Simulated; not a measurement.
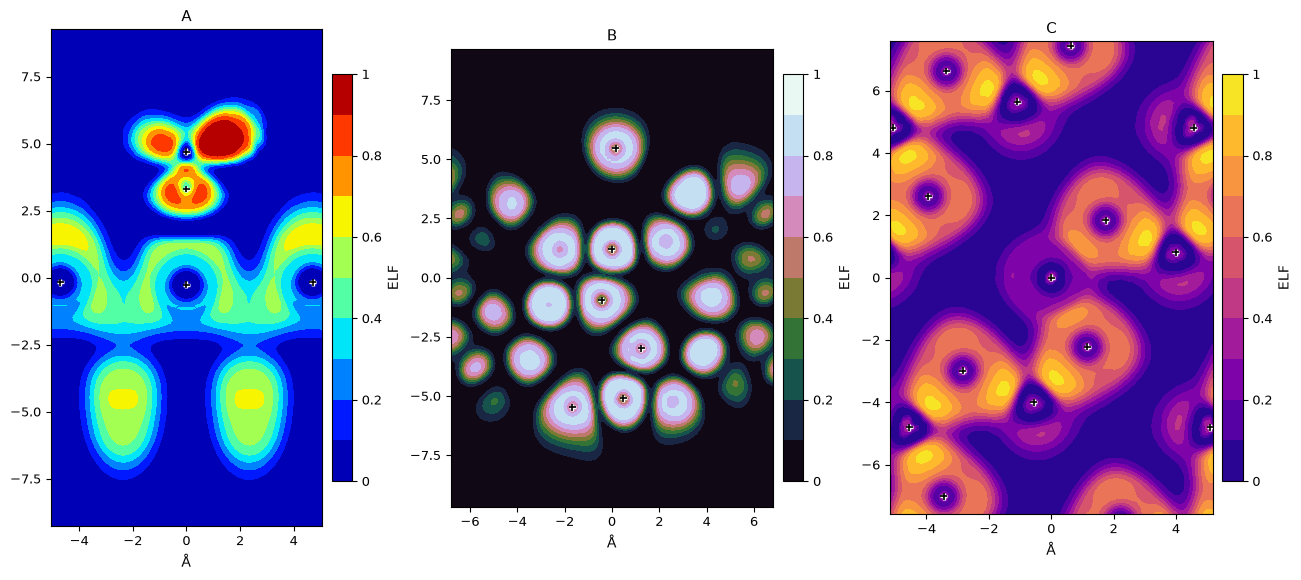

The ELF of 3 systems, each on a plane through atoms (crosses mark nuclei in the plane).

Computed with an electronic-structure code, DFT PBE, scalar-relativistic, plane waves, PAW.

System 1: YOF (slab), the (11̄0) plane of the calculation cell, a cut from vacuum to vacuum. 

```
CELL_PARAMETERS angstrom
3.81950 0.00000 0.00000
-1.90975 12.78688 0.00000
0.00000 0.00000 25.29547
ATOMIC_POSITIONS crystal
O 0.83608 0.67216 0.29952
Y 0.92071 0.84142 0.31425
F 0.00513 0.01026 0.30747
F 0.21523 0.43044 0.32218
Y 0.30800 0.61600 0.33777
O 0.40043 0.80086 0.34574
O 0.58937 0.17875 0.35728
Y 0.67213 0.34426 0.37019
F 0.76450 0.52900 0.37871
F 0.95117 0.90233 0.39775
Y 0.05861 0.11722 0.38911
O 0.14756 0.29513 0.40858
O 0.32495 0.64990 0.42565
Y 0.41220 0.82439 0.43641
F 0.50983 0.01966 0.43227
F 0.70345 0.40689 0.45863
Y 0.79801 0.59601 0.47163
O 0.88511 0.77022 0.47835
O 0.06774 0.13548 0.48565
Y 0.15712 0.31425 0.49689
F 0.25519 0.51038 0.50643
F 0.44966 0.89933 0.51866
Y 0.54345 0.08689 0.52411
O 0.63146 0.26293 0.53614
O 0.81470 0.62940 0.56332
Y 0.90189 0.80377 0.56351
F 0.99287 0.98574 0.57522
F 0.19058 0.38116 0.58533
Y 0.28219 0.56436 0.60897
O 0.39658 0.79317 0.61121
O 0.55689 0.11379 0.61275
Y 0.64500 0.29000 0.62519
F 0.73382 0.46765 0.63869
F 0.90859 0.81719 0.73218
Y 0.03586 0.07172 0.65427
O 0.11744 0.23488 0.66431
O 0.31253 0.62505 0.68426
Y 0.38963 0.77927 0.69662
F 0.48966 0.97933 0.69398
```

System 2: Al17GaAs18 (cell charge −1, with a compensating background) (cell with a defect), the (101̄) plane of the calculation cell. Spin-polarised.

System 3: Sn16H3CF (slab), the (11̄0) plane of the calculation cell, a cut from vacuum to vacuum. 

```cif
data_structure
_symmetry_space_group_name_H-M 'P 1'
_symmetry_Int_Tables_number 1
_cell_length_a 9.4134
_cell_length_b 9.4134
_cell_length_c 24.5551
_cell_angle_alpha 90.000
_cell_angle_beta 90.000
_cell_angle_gamma 120.000
_cell_volume 1884.37
loop_
_atom_site_label
_atom_site_type_symbol
_atom_site_fract_x
_atom_site_fract_y
_atom_site_fract_z
_atom_site_occupancy
Sn1 Sn 0.66667 0.33333 0.32580 1
Sn2 Sn 0.66667 0.83333 0.32580 1
Sn3 Sn 0.16667 0.33333 0.32580 1
Sn4 Sn 0.16667 0.83333 0.32580 1
Sn5 Sn 0.50000 0.50000 0.36492 1
Sn6 Sn 0.50000 0.00000 0.36492 1
Sn7 Sn 0.00000 0.50000 0.36492 1
Sn8 Sn 0.00000 0.00000 0.36492 1
Sn9 Sn 0.00144 0.49856 0.48671 1
Sn10 Sn 0.00144 0.00288 0.48671 1
Sn11 Sn 0.49712 0.49856 0.48671 1
Sn12 Sn 0.50000 0.00000 0.48640 1
Sn13 Sn 0.83333 0.66667 0.52086 1
Sn14 Sn 0.83220 0.16610 0.52504 1
Sn15 Sn 0.33390 0.66780 0.52504 1
Sn16 Sn 0.33390 0.16610 0.52504 1
C1 C 0.83333 0.66667 0.72322 1
F1 F 0.83333 0.66667 0.66637 1
H1 H 0.70744 0.62166 0.73764 1
H2 H 0.87834 0.58579 0.73764 1
H3 H 0.91421 0.79256 0.73764 1
```

Question: Match each panel to its system.

Answer: Panel A is system 3, Sn16H3CF: the plane holds Sn, C and F. C–F (1.40 Å): the ELF peaks at about 0.80 between the atoms. Panel B is system 1, YOF: the plane holds O, Y and F. Panel C is system 2, Al17GaAs18: the plane holds Ga, Al and As. Al–As (2.48 Å): the ELF peaks at about 0.90 between the atoms.

Cost: 3 timed runs behind this (PBE relaxation; inputs of 21 to 39 atoms) needed 1.8 to 15 min of wall time each, on 4 threads of Intel Xeon 6975P-C (Granite Rapids) or Intel Xeon Platinum 8488C (Sapphire Rapids). Launch command: `dft run input.yaml --threads 4 --pin off --max-ram 10240MiB --backend cpu --events-out ev --progress --plain --runs-dir out`. The hosts were shared with other jobs. The program was a development build.
